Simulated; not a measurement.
# Rb (I4/mmm): a series of runs

One crystal, Rb, is run at these levels: LDA, PBEsol, r2SCAN; tasks: projected density of states.

All numbers are computed with an electronic-structure code; they aren't measurements. Logs are shortened: lines on timing, memory, paths and dates and some standing lists are left out, and cuts for length are marked.

### Step 1. The crystal as given

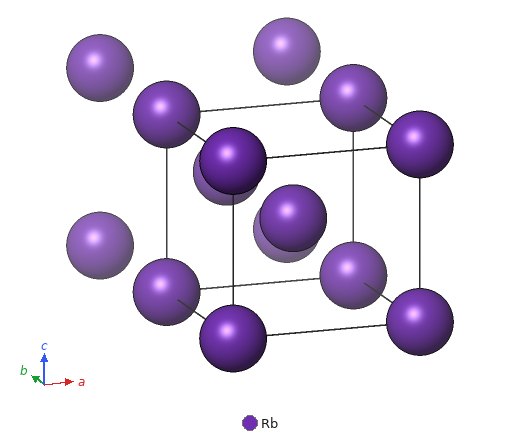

The structure, seen slightly off an axis (rubidium purple).

This isn't the form of Rb at room conditions, which is bcc.

### Step 2. Projected density of states, LDA

input.yaml reads:

```yaml
crystal:
  lattice:
    - [-2.9545118615, 2.9545118615, 2.7308451955]
    - [2.9545118615, -2.9545118615, 2.7308451955]
    - [2.9545118615, 2.9545118615, -2.7308451955]
  atoms:
    - { symbol: Rb, position: [0.0, 0.0, 0.0] }
hamiltonian:
  xc: lda
  pseudopotentials: { kind: paw }
kpoints:
  mp_grid: { grid: [4, 4, 4] }
scf:
  occupations: { method: fermi_dirac, width: 0.05 }
  n_extra_bands: 6
output:
  forces: true
  stress: true
  eigenvalues: true
  dos: { projected: true, de: 0.05, nscf_kmesh: { grid: [6, 6, 6] } }
```

Potentials or basis: built-in PAW.

The run is started by

```
> dft run input.yaml --threads 2 --pin off --max-ram 5632MiB --backend cpu --events-out ev --progress --plain --runs-dir out
```

The log of the run:

```text
Warning: RAYON_NUM_THREADS=2 ignored (pool sized by the plan → 2); use --threads N
scf.n_extra_bands = 6 over 5 filled bands (N_el = 9.0): the run solves 11 bands
Engine: dft, aarch64-unknown-linux-gnu
Pseudopotentials: kind: paw
Pseudopotential: Rb, paw, valence charge 9, recommended cutoff 420 eV (normal), Rb.paw
Functional definition: SPW92
  exchange = slater_x
  correlation = pw_c
Crystal: 1 atoms, lattice volume = 95.352 Å³
Basis set: ecut = 420 eV, 1857 PW (Γ)
Bands: 11, of which v1, the nominal top of the filled ones, is band 5 counted from 1 (4 counted from 0)
Symmetry: 16 space group operations
Space group: I4/mmm (ITA 139), of the structure as read, at distance tolerance 4.6e-5 Å
k-points: 13 of 64
Non-local potential: Rb, projectors of the file, l = 0: 3, l = 1: 2, l = 2: 2
PAW form: soft (Blöchl's): semilocal exchange-correlation on the pseudo side does not see the compensation charge
PAW frozen core: Rb, regenerated for the run's functional, and the local potential with it (the file was generated under x = pbe(κ = 0.804, μ = 0.2195149727645171), c = pbe(β = 0.06672455060314922))
PAW one-centre angular grid: Rb, 110 points (default); XC on 64 Gauss nodes
Initial density: superposition of atomic densities (neutral atoms: chi_scale 0, normalization atom), corrected by the library's trained network
Initial wavefunctions: pseudopotential atomic-orbital guess
Functional: x = slater, c = lda
SCF iter   1: F=—  HF=-3170.680354 eV  |F-HF|=—  |Δ(HF+E_count)|=         —  Δρ=2.59e-3  dr2=2.87e-3  ethr=1.77e-3  ⟨swp⟩=7.6  Hψ=1119  notcnv=0
preconditioner: auto → none  [insulator: Δε(μ)=0.132 eV  Ē_g=4.199 eV  σ=0.050 eV  W_gap=0.57  n_scr=12 (ndim 8)  ℏωp=3.8 eV  f_vac=0.000  D(μ)=2.76/eV (n_scr^D=16)  ε∞_Penn≈1.8]
SCF iter   2: F=—  HF=-3170.680428 eV  |F-HF|=—  |Δ(HF+E_count)|=   7.43e-5  Δρ=1.09e-3  dr2=4.89e-4  ethr=3.19e-5  ⟨swp⟩=2.5  Hψ=308  notcnv=0  defer=2
SCF iter   3: F=—  HF=-3170.680505 eV  |F-HF|=—  |Δ(HF+E_count)|=   7.69e-5  Δρ=1.40e-4  dr2=1.12e-5  ethr=5.43e-6  ⟨swp⟩=1.5  Hψ=141  notcnv=0  defer=2
SCF iter   4: F=—  HF=-3170.680520 eV  |F-HF|=—  |Δ(HF+E_count)|=   1.55e-5  Δρ=9.61e-6  dr2=8.98e-8  ethr=1.25e-7  ⟨swp⟩=2.5  Hψ=161  notcnv=0  defer=2
iter 5 did not close the SCF: its close was put off for the readings that it lacked (scf_convergence_deferred on its scf_iter line)
SCF iter   5: F=-3170.680520 eV  HF=-3170.680520 eV  |F-HF|=2.66e-9  |Δ(HF+E_count)|=   4.24e-8  Δρ=2.29e-6  dr2=4.22e-9  ethr=9.97e-10  ⟨swp⟩=2.4  Hψ=181  notcnv=0  defer=2
SCF iter   6: F=-3170.680520 eV  HF=-3170.680520 eV  |F-HF|=1.41e-11  |Δ(HF+E_count)|=   1.22e-9  Δρ=3.09e-7  dr2=2.10e-11  ethr=4.68e-11  ⟨swp⟩=6.3  Hψ=723  notcnv=0
SCF 1 converged in 6 iterations: F = -3170.680520 eV  dr2 = 2.10e-11
NSCF: frozen V_eff on 30 k-points
SCF converged after 6 iterations
Free energy (F): -3170.680520 eV
Harris-Foulkes:  -3170.680520 eV  (|F-HF|=1.41e-11)
Internal energy: -3170.659328 eV  (E = F + TS)
E sigma→0 (E₀):  -3170.669924 eV
Entropy (-TS):   -0.021193 eV (-21.193 meV/atom)
Fermi energy:    1.525174 eV
--- Per-component energies (eV) ---
  E_band       = -122.419972
  E_kinetic    = 190.851370
  E_local      = -722.988968  (includes V_loc(G=0)·N_el)
  E_nonlocal   = 177.855675
  E_hartree    = 202.885067
  E_xc         = -127.240303
  E_vxc        = -134.002635  (∫ρ·V_xc dr)
  E_paw        = -2523.633510  (= ΣΔE_a)
  E_vpaw       = -39.905583  (= ΣTr[D̂ρ^β])
  E_aug_tail   = -0.000002  (compensation charges beyond the density's cutoff)
  E_ewald      = -368.659915
  E_core_change = 0.271259  (= ΣΔE_core)
  E_smearing   = -0.021193  (= −TS)
  E_closure    = 0.000000  (closes the sum)
  Σ components = -3170.680520   (vs F -3170.680520, Δ=0.00e0)
--- Forces (eV/Å), atoms counted from 1 ---
  atom   1  Rb     0.00000000    -0.00000000    -0.00000000
  max |Σ_I F_I| component: 8.01e-32 eV/Å
--- Stress (GPa, compression-positive) ---
       -0.360472       0.000000       0.000000
        0.000000      -0.360472       0.000000
        0.000000       0.000000      -0.555112
  P = ⅓ Tr σ = -0.4254 GPa (-4.254 kbar)
--- Band table (eV; the first three rows and the last of 13) ---
  k-point 0: bands = ["-27.3594", "-11.3971", "-11.3971", "-11.3958", "-0.3831", "4.8390", "5.2347", "5.2347", "5.7461", "6.2873", "8.0046"]
  k-point 1: bands = ["-27.3578", "-11.4394", "-11.4080", "-11.3957", "0.2668", "3.8284", "4.7147", "5.5560", "5.8727", "6.1025", "7.7565"]
  k-point 2: bands = ["-27.3562", "-11.4808", "-11.4201", "-11.3943", "1.6450", "2.2402", "4.3552", "5.4381", "6.3860", "6.9095", "7.2590"]
  k-point 12: bands = ["-27.3534", "-11.4610", "-11.4610", "-11.4470", "2.7667", "2.9277", "4.4247", "4.4247", "5.1842", "5.8948", "7.2619"]
```

It took 1.2 s on 2 threads of Arm Neoverse V1, shared host; peak memory 0.27 GiB.

Results:

| Item | Value |
| --- | --- |
| Free energy | -3170.6805 eV |
| Pressure | -0.4 GPa |
| Band gap on the k mesh | none (metal or under the smearing width) |
| Density of states at the Fermi level | 1.14 states/eV per cell |

Levels at points of the mesh, in eV from the Fermi level:
```csv
k point,band 2,band 3,band 4,band 5,band 6,band 7
"(0.00, 0.00, 0.00)",-12.92,-12.92,-12.92,-1.91,3.31,3.71
"(0.00, 0.00, -0.50)",-13.01,-12.95,-12.92,0.12,0.72,2.83
"(0.00, -0.50, 0.00)",-13.00,-12.95,-12.92,0.29,0.88,2.42
"(-0.50, -0.50, -0.50)",-12.99,-12.99,-12.97,1.24,1.40,2.90
```

States per cell in windows of 1 eV (zero at the Fermi level; states under -8 eV left out):
```
from (eV)  total  Rb 5s
     -8.0   0.00   0.00
     -7.0   0.00   0.00
     -6.0   0.00   0.00
     -5.0   0.00   0.00
     -4.0   0.00   0.00
     -3.0   0.00   0.00
     -2.0   0.29   0.28
     -1.0   0.77   0.72
      0.0   1.03   0.66
      1.0   1.91   0.10
      2.0   2.03   0.08
      3.0   2.23   0.05
      4.0   3.17   0.02
      5.0   2.25   0.02
      6.0   0.33   0.00
      7.0   0.00   0.00
```

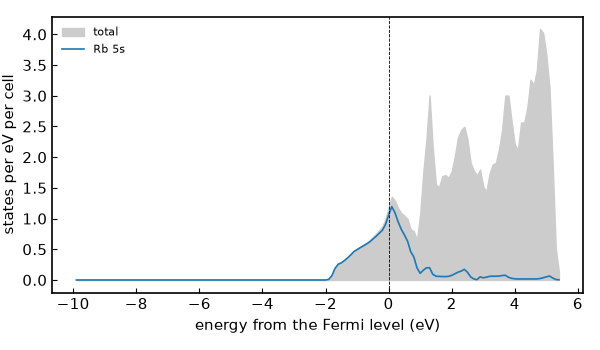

Density of states, up to where the computed bands end.

Caveat: the k mesh is coarse (spacing up to 0.39 Å⁻¹), so the values aren't converged; the PAW data sets come from PBE, with cores solved anew for the run's functional, which leaves a small shift of forces and pressure; the density of states is complete only up to the lowest level of the last band computed.

### Step 3. Projected density of states, PBEsol

input.yaml, as its differences from that of step 2:

```diff
@@ -8,3 +8,3 @@
 hamiltonian:
-  xc: lda
+  xc: pbesol
   pseudopotentials: { kind: paw }
```

Potentials or basis: built-in PAW.

The run is started by

```
> dft run input.yaml --threads 2 --pin off --max-ram 5632MiB --backend cpu --events-out ev --progress --plain --runs-dir out
```

Wall time 1.3 s (2 threads of Arm Neoverse V1, shared host); peak memory 0.29 GiB.

The run converged. Its results:

* Free energy: -3216.9426 eV
* Pressure: -0.2 GPa
* Band gap on the k mesh: none (metal or under the smearing width)
* Density of states at the Fermi level: 1.12 states/eV per cell

Stress tensor (GPa, compression positive):
```
-0.12  0.00  0.00
 0.00 -0.12  0.00
 0.00  0.00 -0.28
```

Levels at points of the mesh, in eV from the Fermi level:
```tsv
k point	band 2	band 3	band 4	band 5	band 6	band 7
(0.00, 0.00, 0.00)	-12.92	-12.92	-12.92	-1.90	3.40	3.81
(0.00, 0.00, -0.50)	-13.00	-12.94	-12.92	0.16	0.65	2.88
(0.00, -0.50, 0.00)	-13.00	-12.95	-12.92	0.32	0.83	2.47
(-0.50, -0.50, -0.50)	-12.98	-12.98	-12.97	1.21	1.39	2.89
```

States per cell in windows of 1 eV (zero at the Fermi level; states under -8 eV left out):
```tsv
from (eV)	total	Rb 5s
-8.0	0.00	0.00
-7.0	0.00	0.00
-6.0	0.00	0.00
-5.0	0.00	0.00
-4.0	0.00	0.00
-3.0	0.00	0.00
-2.0	0.27	0.27
-1.0	0.74	0.69
0.0	1.08	0.66
1.0	1.83	0.12
2.0	1.99	0.09
3.0	2.10	0.06
4.0	2.89	0.02
5.0	2.38	0.03
6.0	0.73	0.00
7.0	0.00	0.00
```

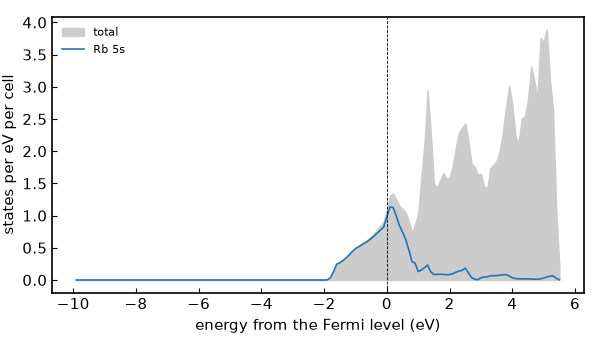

Density of states, up to where the computed bands end.

Caveat: the k mesh is coarse (spacing up to 0.39 Å⁻¹), so the values aren't converged; the PAW data sets come from PBE, with cores solved anew for the run's functional, which leaves a small shift of forces and pressure; the density of states is complete only up to the lowest level of the last band computed.

### Step 4. Projected density of states, r2SCAN

input.yaml, as its differences from that of step 3:

```diff
@@ -8,3 +8,3 @@
 hamiltonian:
-  xc: pbesol
+  xc: r2scan
   pseudopotentials: { kind: paw }
```

The run is started by

```
> dft run input.yaml --threads 2 --pin off --max-ram 5632MiB --backend cpu --events-out ev --progress --plain --runs-dir out
```

It took 3.1 s on 2 threads of Arm Neoverse V1, shared host; peak memory 0.55 GiB.

Results (log left out):

| Quantity | Value |
| --- | --- |
| Free energy | -3277.9522 eV |
| Pressure | 0.0 GPa |
| Band gap on the k mesh | none (metal or under the smearing width) |
| Density of states at the Fermi level | 1.03 states/eV per cell |

Stress tensor (GPa, compression positive):
```
 0.11  0.00  0.00
 0.00  0.11  0.00
 0.00  0.00 -0.07
```

Levels at points of the mesh, in eV from the Fermi level:
```csv
k point,band 1,band 2,band 3,band 4,band 5,band 6,band 7,band 8
"(0.00, 0.00, 0.00)",-30.12,-13.60,-13.60,-13.60,-2.02,3.81,4.25,4.25
"(0.00, 0.00, -0.50)",-30.12,-13.69,-13.63,-13.60,0.28,0.57,3.20,4.50
"(0.00, -0.50, 0.00)",-30.12,-13.69,-13.63,-13.61,0.42,0.77,2.73,4.76
"(-0.50, -0.50, -0.50)",-30.12,-13.66,-13.66,-13.65,1.24,1.47,3.14,3.14
```

States per cell in windows of 1 eV (zero at the Fermi level; states under -8 eV left out):
| from (eV) | total | Rb 5s |
| --- | --- | --- |
| -8.0 | 0.00 | 0.00 |
| -7.0 | 0.00 | 0.00 |
| -6.0 | 0.00 | 0.00 |
| -5.0 | 0.00 | 0.00 |
| -4.0 | 0.00 | 0.00 |
| -3.0 | 0.00 | 0.00 |
| -2.0 | 0.27 | 0.27 |
| -1.0 | 0.66 | 0.61 |
| 0.0 | 1.07 | 0.64 |
| 1.0 | 1.58 | 0.15 |
| 2.0 | 1.76 | 0.12 |
| 3.0 | 1.45 | 0.04 |
| 4.0 | 2.33 | 0.06 |
| 5.0 | 2.79 | 0.03 |
| 6.0 | 1.97 | 0.02 |
| 7.0 | 0.11 | 0.00 |

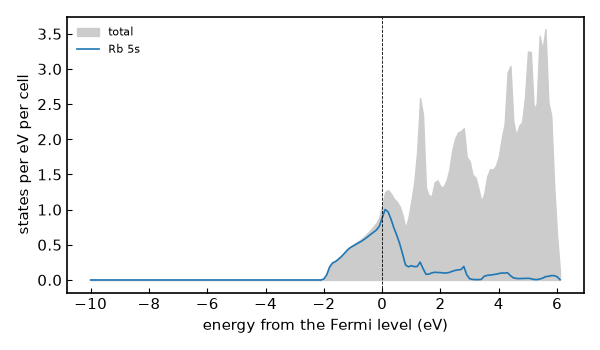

Density of states, up to where the computed bands end.

Caveat: the k mesh is coarse (spacing up to 0.39 Å⁻¹), so the values aren't converged; the PAW data sets come from PBE, with cores solved anew for the run's functional, which leaves a small shift of forces and pressure; the density of states is complete only up to the lowest level of the last band computed.

### Step 5. Summary

```tsv
level	cutoff (eV)	gap on the mesh (eV)	pressure (GPa)
LDA	420	none	-0.4
PBEsol	420	none	-0.2
r2SCAN	500	none	0.0
```

Alike in all rows: task projected density of states; potentials or basis built-in PAW; no spin polarisation; cell as given; k mesh 4 × 4 × 4; smearing fermi-dirac 0.05 eV; the mesh is coarse, so values aren't converged.

Caveats: all runs use coarse meshes; the PAW data sets come from PBE, with cores solved anew for the run's functional, which leaves a small shift of forces and pressure; the density of states is complete only up to the lowest level of the last band computed.

Absolute energies hang on the potentials; compare differences alone.
